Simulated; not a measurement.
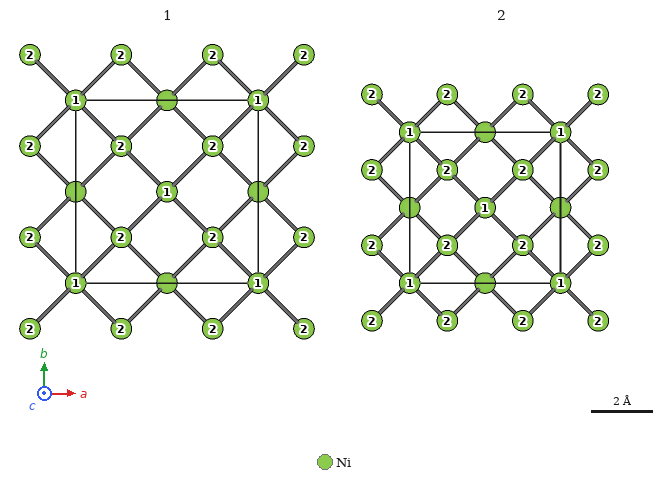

Two geometries of a crystal of Ni (a generated structure, set up in Fd-3m) (coarse preliminary run), drawn at one scale. One is the start of a relaxation, the other its converged end. A ball-and-stick model of the conventional cell (4 times the calculation's cell), seen along the c axis. Lengths and directions refer to the drawn axes.

Method: DFT PBEsol, scalar-relativistic, plane waves, PAW. Set-up: plane-wave cutoff 420 eV; k-point mesh 6 × 6 × 6; occupations gaussian; smearing width 0.1 eV; collinear spin; cell and atoms relaxed; force threshold 0.05 eV/Å; at most 60 steps.

### Which one is relaxed?

Structure 2 is the relaxed one. Case: Sn → Ni on all its sites, cell and atoms relaxed. Over 4 accepted moves (5 points after the start) the energy falls by 2.007 eV per cell of the calculation. All forces vanish by symmetry, so only the cell relaxes. The pressure goes from −14.92 to 0.43 GPa. The SCF was repeated once at an unchanged geometry on a basis and grid sized afresh for the cell, which shifted the energy by 4.0 meV per cell of the calculation at most. The atoms keep their places relative to the cell (all moves are under 0.005 Å). The volume changes by −43.6 %, with a = b = c 6.058 → 5.004 Å (−17.4 %). Near-neighbour distances that change, for instance: Ni1–Ni2 2.623 → 2.167 Å. The space group stays Fd-3m (No. 227). The run took 8.9 s on 1 thread of Intel(R) Xeon(R) 6975P-C (Granite Rapids), with other jobs on the host, peak memory 0.38 GiB.
